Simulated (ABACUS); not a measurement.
# NaCl (Fm-3m) in ABACUS: settings compared

The runs below take NaCl through relaxation of cell and atoms, single point, with SCAN, RPBE.

Program: ABACUS 3.10.1. These are calculated values, not measurements. Logs are shortened: lines on timing, memory, paths and dates and some standing lists are left out, and cuts for length are marked.

### 1 The crystal as given

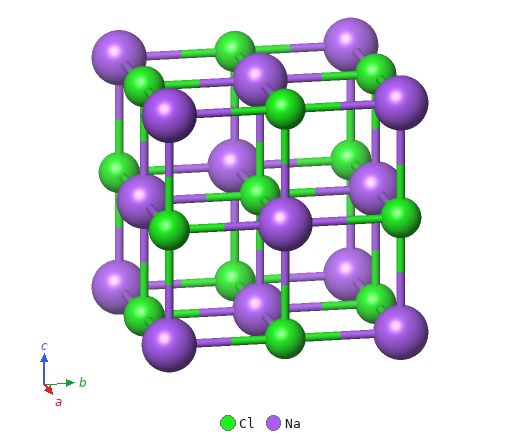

The structure, seen slightly off an axis (chlorine green, sodium purple).

The cell is a database's computed one.

### 2 Relaxation of cell and atoms, SCAN

run_abacus.py

```python
"""Relaxation by an ASE optimiser with ABACUS as a small file-based calculator."""
import re
import subprocess
import spglib
from ase import Atoms
import numpy as np
from ase.calculators.calculator import Calculator, all_changes
from ase.filters import FrechetCellFilter
from ase.io import read
from ase.optimize import BFGSLineSearch
from ase.stress import full_3x3_to_voigt_6_stress
from ase.units import Bohr, GPa

atoms = read("NaCl.cif")
cell, frac, numbers = spglib.standardize_cell((atoms.cell[:], atoms.get_scaled_positions(), atoms.numbers), to_primitive=True, symprec=1e-4)
atoms = Atoms(numbers=numbers, cell=cell, scaled_positions=frac, pbc=True)  # the primitive cell
atoms = atoms[(-atoms.numbers).argsort(kind="stable")]  # ABACUS lists atoms element by element
pseudo = {'Cl': 'Cl_ONCV_PBE-1.2.upf', 'Na': 'Na_ONCV_PBE-1.2.upf'}
orbital = {}
magmoms = None
kmesh = [5, 5, 5]
params = {
    'suffix': 'NaCl',
    'calculation': 'scf',
    'basis_type': 'pw',
    'pseudo_dir': './',
    'symmetry': 1,
    'dft_functional': 'scan',
    'ecutwfc': 103,
    'pseudo_rcut': 10,
    'nspin': 1,
    'nbands': 12,
    'ks_solver': 'dav',
    'smearing_method': 'fd',
    'smearing_sigma': 0.00367493,
    'scf_thr': 1e-08,
    'scf_nmax': 100,
    'mixing_type': 'broyden',
    'mixing_beta': 0.7,
    'cal_force': 1,
    'cal_stress': 1,
    'mixing_tau': 1,
    'kpar': 4,
}

def write_input(atoms):
    symbols = atoms.get_chemical_symbols()
    elements = list(dict.fromkeys(symbols))
    lines = ["ATOMIC_SPECIES"] + [f"{e} {atoms.get_masses()[symbols.index(e)]:.4f} {pseudo[e]}" for e in elements]
    if orbital:
        lines += ["", "NUMERICAL_ORBITAL"] + [orbital[e] for e in elements]
    lines += ["", "LATTICE_CONSTANT", f"{1 / Bohr:.10f}", "", "LATTICE_VECTORS"]
    lines += [" ".join(f"{x:.10f}" for x in v) for v in atoms.cell]
    lines += ["", "ATOMIC_POSITIONS", "Direct"]
    for e in elements:
        lines += ["", e, "0.0", str(symbols.count(e))]
        for i, p in enumerate(atoms.get_scaled_positions(wrap=False)):
            if symbols[i] == e:
                mag = "" if magmoms is None else " mag " + " ".join(str(x) for x in (magmoms[i] if isinstance(magmoms[i], list) else [magmoms[i]]))
                lines.append(" ".join(f"{x:.10f}" for x in p) + " 1 1 1" + mag)
    open("STRU", "w").write("\n".join(lines) + "\n")
    open("KPT", "w").write("K_POINTS\n0\nGamma\n%d %d %d 0 0 0\n" % tuple(kmesh))
    open("INPUT", "w").write("INPUT_PARAMETERS\n" + "".join(f"{k:<20s}{v}\n" for k, v in params.items()))

class Abacus(Calculator):
    implemented_properties = ["energy", "free_energy", "forces", "stress"]

    def calculate(self, atoms=None, properties=("energy",), system_changes=all_changes):
        super().calculate(atoms, properties, system_changes)
        write_input(self.atoms)
        subprocess.run(['mpirun', '-np', '4', 'abacus'], check=True)
        log = open("OUT.NaCl/running_scf.log").read()
        if "charge density convergence is achieved" not in log:
            raise RuntimeError("SCF not converged")
        rows = lambda title, n: np.array([l.split()[-3:] for l in log.split(title)[-1].split("\n")[2:2 + n]], float)
        energy = float(re.findall(r"FINAL_ETOT_IS (\S+)", log)[-1])
        stress = -rows("TOTAL-STRESS", 3) / 10 * GPa  # ABACUS prints kbar, compression positive
        self.results = dict(energy=energy, free_energy=energy, forces=rows("TOTAL-FORCE", len(self.atoms)), stress=full_3x3_to_voigt_6_stress(stress))

atoms.calc = Abacus()
opt = BFGSLineSearch(FrechetCellFilter(atoms), logfile="opt.log", trajectory="relax.traj")
print("optimiser converged:", opt.run(fmax=0.03, steps=60))
```

NaCl.cif

```cif
data_NaCl
_cell_length_a 5.58812644
_cell_length_b 5.58812644
_cell_length_c 5.58812644
_cell_angle_alpha 90.00000000
_cell_angle_beta 90.00000000
_cell_angle_gamma 90.00000000
_space_group_name_H-M_alt 'Fm-3m'
_space_group_name_Hall '-F 4 2 3'
_space_group_IT_number 225
loop_
_space_group_symop_operation_xyz
'x,y,z'
'-x,-y,-z'
'-y,x,z'
'y,-x,-z'
'-x,-y,z'
'x,y,-z'
'y,-x,z'
'-y,x,-z'
'x,-y,-z'
'-x,y,z'
'-y,-x,-z'
'y,x,z'
'-x,y,-z'
'x,-y,z'
'y,x,-z'
'-y,-x,z'
'z,x,y'
'-z,-x,-y'
'z,-y,x'
'-z,y,-x'
'z,-x,-y'
'-z,x,y'
'z,y,-x'
'-z,-y,x'
'-z,x,-y'
'z,-x,y'
'-z,-y,-x'
'z,y,x'
'-z,-x,y'
'z,x,-y'
'-z,y,x'
'z,-y,-x'
'y,z,x'
'-y,-z,-x'
'x,z,-y'
'-x,-z,y'
'-y,z,-x'
'y,-z,x'
'-x,z,y'
'x,-z,-y'
'-y,-z,x'
'y,z,-x'
'-x,-z,-y'
'x,z,y'
'y,-z,-x'
'-y,z,x'
'x,-z,y'
'-x,z,-y'
'x,y+1/2,z+1/2'
'-x,-y+1/2,-z+1/2'
'-y,x+1/2,z+1/2'
[... 62 lines left out ...]
'-z+1/2,-x,-y+1/2'
'z+1/2,-y,x+1/2'
'-z+1/2,y,-x+1/2'
'z+1/2,-x,-y+1/2'
'-z+1/2,x,y+1/2'
'z+1/2,y,-x+1/2'
'-z+1/2,-y,x+1/2'
'-z+1/2,x,-y+1/2'
'z+1/2,-x,y+1/2'
'-z+1/2,-y,-x+1/2'
'z+1/2,y,x+1/2'
'-z+1/2,-x,y+1/2'
'z+1/2,x,-y+1/2'
'-z+1/2,y,x+1/2'
'z+1/2,-y,-x+1/2'
'y+1/2,z,x+1/2'
'-y+1/2,-z,-x+1/2'
'x+1/2,z,-y+1/2'
'-x+1/2,-z,y+1/2'
'-y+1/2,z,-x+1/2'
'y+1/2,-z,x+1/2'
'-x+1/2,z,y+1/2'
'x+1/2,-z,-y+1/2'
'-y+1/2,-z,x+1/2'
'y+1/2,z,-x+1/2'
'-x+1/2,-z,-y+1/2'
'x+1/2,z,y+1/2'
'y+1/2,-z,-x+1/2'
'-y+1/2,z,x+1/2'
'x+1/2,-z,y+1/2'
'-x+1/2,z,-y+1/2'
'x+1/2,y+1/2,z'
'-x+1/2,-y+1/2,-z'
'-y+1/2,x+1/2,z'
'y+1/2,-x+1/2,-z'
'-x+1/2,-y+1/2,z'
'x+1/2,y+1/2,-z'
'y+1/2,-x+1/2,z'
'-y+1/2,x+1/2,-z'
'x+1/2,-y+1/2,-z'
'-x+1/2,y+1/2,z'
'-y+1/2,-x+1/2,-z'
'y+1/2,x+1/2,z'
'-x+1/2,y+1/2,-z'
'x+1/2,-y+1/2,z'
'y+1/2,x+1/2,-z'
'-y+1/2,-x+1/2,z'
'z+1/2,x+1/2,y'
'-z+1/2,-x+1/2,-y'
'z+1/2,-y+1/2,x'
'-z+1/2,y+1/2,-x'
'z+1/2,-x+1/2,-y'
'-z+1/2,x+1/2,y'
'z+1/2,y+1/2,-x'
'-z+1/2,-y+1/2,x'
'-z+1/2,x+1/2,-y'
'z+1/2,-x+1/2,y'
'-z+1/2,-y+1/2,-x'
'z+1/2,y+1/2,x'
'-z+1/2,-x+1/2,y'
'z+1/2,x+1/2,-y'
'-z+1/2,y+1/2,x'
'z+1/2,-y+1/2,-x'
'y+1/2,z+1/2,x'
'-y+1/2,-z+1/2,-x'
'x+1/2,z+1/2,-y'
'-x+1/2,-z+1/2,y'
'-y+1/2,z+1/2,-x'
'y+1/2,-z+1/2,x'
'-x+1/2,z+1/2,y'
'x+1/2,-z+1/2,-y'
'-y+1/2,-z+1/2,x'
'y+1/2,z+1/2,-x'
'-x+1/2,-z+1/2,-y'
'x+1/2,z+1/2,y'
'y+1/2,-z+1/2,-x'
'-y+1/2,z+1/2,x'
'x+1/2,-z+1/2,y'
'-x+1/2,z+1/2,-y'
loop_
_atom_site_label
_atom_site_type_symbol
_atom_site_symmetry_multiplicity
_atom_site_Wyckoff_symbol
_atom_site_fract_x
_atom_site_fract_y
_atom_site_fract_z
_atom_site_occupancy
Cl1 Cl 4 b 0.5000000000 0.0000000000 0.0000000000 1
Na1 Na 4 a 0.0000000000 0.0000000000 0.0000000000 1
```

Potentials or basis: SG15 ONCV 1.2 PBE, plane waves.

Command:

```sh
$ OMP_NUM_THREADS=1 python run_abacus.py > log
```

running log:

```text
ABACUS v3.10.1

               Atomic-orbital Based Ab-initio Computation at UStc

 ------------------------------------------------------------------------------------

 READING GENERAL INFORMATION
                           global_out_dir = OUT.NaCl/
                           global_in_card = INPUT
                               pseudo_dir = ./
                              orbital_dir =
                                    DSIZE = 4
                                    GSIZE = 1

 READING UNITCELL INFORMATION
                                    ntype = 2
                  lattice constant (Bohr) = 1.88973
              lattice constant (Angstrom) = 1

 READING ATOM TYPE 1
                               atom label = Cl
                      L=0, number of zeta = 1
                      L=1, number of zeta = 1
                      L=2, number of zeta = 1
             number of atom for this type = 1

 READING ATOM TYPE 2
                               atom label = Na
                      L=0, number of zeta = 1
                      L=1, number of zeta = 1
                      L=2, number of zeta = 1
             number of atom for this type = 1

                        TOTAL ATOM NUMBER = 2
DIRECT COORDINATES
    atom                   x                   y                   z     mag                  vx                  vy                  vz
taud_Cl1            0.5000000000        0.5000000000        0.5000000000  0.0000        0.0000000000        0.0000000000        0.0000000000
taud_Na1            0.0000000000        0.0000000000        0.0000000000  0.0000        0.0000000000        0.0000000000        0.0000000000

                          Volume (Bohr^3) = 294.398
                             Volume (A^3) = 43.6253

 Lattice vectors: (Cartesian coordinate: in unit of a_0)
                   +0            +2.79406            +2.79406
             +2.79406                  +0            +2.79406
             +2.79406            +2.79406                  +0
 Reciprocal vectors: (Cartesian coordinate: in unit of 2 pi/a_0)
            -0.178951           +0.178951           +0.178951
            +0.178951           -0.178951           +0.178951
            +0.178951           +0.178951           -0.178951
 The esolver type has been set to : ksdft_pw

                PAO radial cut off (Bohr) = 10

 Read in pseudopotential file is Cl_ONCV_PBE-1.2.upf
                     pseudopotential type = NC
          exchange-correlation functional = PBE
                 nonlocal core correction = 0
                        valence electrons = 7
                                     lmax = 1
[... 169 lines left out ...]

 -------------------------------------------
 SELF-CONSISTENT
 -------------------------------------------
                                 init_chg = atomic

 PW ALGORITHM --------------- ION=   1  ELEC=   1--------------------------------
 Notice: Threshold on eigenvalues was too large.
 hsover_error=0.16 > DRHO=0.0908181
 Origin diag ethr = 0.01
 New diag ethr = 0.000567613

 Density error is 0.091005044923
                          Error Threshold = 0.000567612946687
----------------------------------------------------------
     Energy           Rydberg                 eV
----------------------------------------------------------
 E_KohnSham     -115.7748371111      -1575.1974697325
 E_Harris       -117.0597231064      -1592.6792405495
 E_Fermi        0.3094131833         4.2097823292
----------------------------------------------------------
[... 75 lines left out ...]
 Density error is 2.89825868592e-09
                          Error Threshold = 2.5407314992e-10
----------------------------------------------------------
     Energy           Rydberg                 eV
----------------------------------------------------------
 E_KohnSham     -115.7983286020      -1575.5170878640
 E_KS(sigma->0) -115.7983286020      -1575.5170878640
 E_Harris       -115.7985760993      -1575.5204552368
 E_band         -18.1168896772       -246.4929296473
 E_one_elec     -62.6248949204       -852.0554075681
 E_Hartree      34.9647410720        475.7197076744
 E_xc           -18.6934368740       -254.3372566892
 E_Ewald        -69.4447378798       -944.8441312811
 E_entropy(-TS) 0.0000000000         0.0000000000
 E_descf        0.0000000000         0.0000000000
 E_exx          0.0000000000         0.0000000000
 E_Fermi        0.2873179767         3.9091616215
----------------------------------------------------------

 charge density convergence is achieved
 final etot is -1575.5170879 eV
 EFERMI = 3.9091616215 eV

 STATE ENERGY(eV) AND OCCUPATIONS    NSPIN == 1
 1/3 kpoint (Cartesian) = 0.0000 0.0000 0.0000 (5065 pws)
       1       -50.1871      0.0160000
       2       -20.4691      0.0160000
       3       -20.4691      0.0160000
       4       -20.4691      0.0160000
       5       -12.4146      0.0160000
       6        1.00424      0.0160000
       7        1.00424      0.0160000
       8        1.00424      0.0160000
       9        6.92477    1.02538e-28
      10        13.0026    1.65875e-81
      11        13.0026    1.65875e-81
      12        13.0026    1.65875e-81
[... 15 lines left out ...]
 3/3 kpoint (Cartesian) = 0.071580 0.071580 0.071580 (5219 pws)
       1       -50.1864       0.128000
       2       -20.4986       0.128000
       3       -20.4709       0.128000
       4       -20.4709       0.128000
       5       -12.0910       0.128000
       6      -0.849800       0.128000
       7       0.744016       0.128000
       8       0.744016       0.128000
       9        8.95594    1.86811e-45
      10        12.4322    1.19439e-75
      11        13.0894    2.33676e-81
      12        13.0894    2.33676e-81

------------------------------------------------------------------------------------------
 TOTAL-FORCE (eV/Angstrom)
------------------------------------------------------------------------------------------
                       Cl1         0.0000000000         0.0000000000         0.0000000000
                       Na1         0.0000000000         0.0000000000         0.0000000000
------------------------------------------------------------------------------------------

----------------------------------------------------------------
 TOTAL-STRESS (KBAR)
----------------------------------------------------------------
         0.0748634969        -0.0000000000         0.0000000000
         0.0000000000         0.0748634969         0.0000000000
        -0.0000000000        -0.0000000000         0.0748634969
----------------------------------------------------------------
 TOTAL-PRESSURE: 0.074863 KBAR

 --------------------------------------------
 !FINAL_ETOT_IS -1575.5170878640008141 eV
 --------------------------------------------
```

It took 12 s on 4 MPI ranks of AMD EPYC 9R14 (Zen 4), shared host; peak memory 0.48 GiB.

Results:

```
Free energy             : -1575.5171 eV
Pressure after relaxing : 0.0 GPa
Band gap on the k mesh  : 5.92 eV, direct
```

Final structure:
```cif
data_structure
_symmetry_space_group_name_H-M 'P 1'
_symmetry_Int_Tables_number 1
_cell_length_a 3.9514
_cell_length_b 3.9514
_cell_length_c 3.9514
_cell_angle_alpha 60.000
_cell_angle_beta 60.000
_cell_angle_gamma 60.000
_cell_volume 43.63
loop_
_atom_site_label
_atom_site_type_symbol
_atom_site_fract_x
_atom_site_fract_y
_atom_site_fract_z
_atom_site_occupancy
Cl1 Cl 0.50000 0.50000 0.50000 1
Na1 Na 0.00000 0.00000 0.00000 1
```

Levels at points of the mesh, in eV from the valence-band top:
| k point | band 6 | band 7 | band 8 | band 9 | band 10 | band 11 |
| --- | --- | --- | --- | --- | --- | --- |
| (0.00, 0.00, 0.00) | 0.00 | 0.00 | 0.00 | 5.92 | 12.00 | 12.00 |

Caveat: the potentials were made for another functional, which shifts forces and pressure.

### 3 Single point, RPBE

INPUT

```
INPUT_PARAMETERS
suffix              NaCl
calculation         scf
basis_type          pw
pseudo_dir          ./
symmetry            1
dft_functional      GGA_X_RPBE+GGA_C_PBE
ecutwfc             55
pseudo_rcut         10
nspin               1
nbands              18
ks_solver           dav
smearing_method     fd
smearing_sigma      0.00367493
scf_thr             1e-08
scf_nmax            100
mixing_type         broyden
mixing_beta         0.7
cal_force           1
cal_stress          1
ecutrho             440
out_chg             1
out_pot             2
out_elf             0
kpar                4
```

STRU

```
ATOMIC_SPECIES
Cl 35.4500 cl_pbe_v1.4.uspp.F.UPF
Na 22.9898 na_pbe_v1.5.uspp.F.UPF

LATTICE_CONSTANT
7.4670677708

LATTICE_VECTORS
0.0000000000 0.7071067812 0.7071067812
0.7071067812 0.0000000000 0.7071067812
0.7071067812 0.7071067812 0.0000000000

ATOMIC_POSITIONS
Cartesian

Cl
0.0
1
0.7071067812 0.7071067812 0.7071067812 1 1 1

Na
0.0
1
0.0000000000 0.0000000000 0.0000000000 1 1 1
```

KPT

```
K_POINTS
0
Gamma
6 6 6 0 0 0
```

Potentials or basis: SSSP 1.3 efficiency PBE, plane waves.

Command:

```sh
$ OMP_NUM_THREADS=1 mpirun -np 4 abacus > log
```

Run time: 20 s. Hardware: 4 MPI ranks of AMD EPYC 9R14 (Zen 4), shared host; peak memory 0.92 GiB.

It converged, with:

- Free energy: -1755.4735 eV
- Pressure: 3.6 GPa
- Band gap on the k mesh: 5.55 eV, direct

Levels at points of the mesh, in eV from the valence-band top:
```csv
k point,band 6,band 7,band 8,band 9,band 10,band 11
"(0.00, 0.00, 0.00)",0.00,0.00,0.00,5.55,11.25,11.25
"(0.50, 0.50, 0.50)",-1.93,-0.27,-0.27,7.60,11.14,11.16
"(0.50, 0.50, 0.00)",-1.67,-0.60,-0.60,7.87,8.29,11.82
```

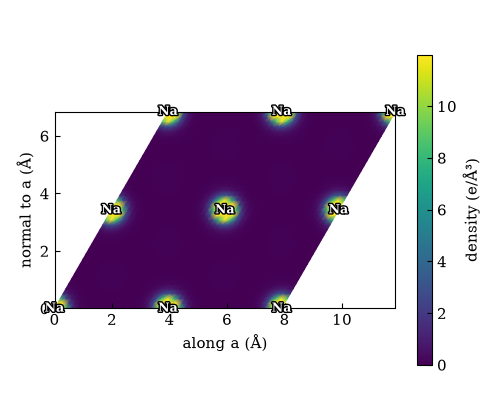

Electron density as the program wrote it (valence pseudo-density) in the ac plane at y = 0.000 (fractional), which holds Na.

Caveat: the potentials were made for another functional, which shifts forces and pressure.

(Continued in part 2 of 2.)
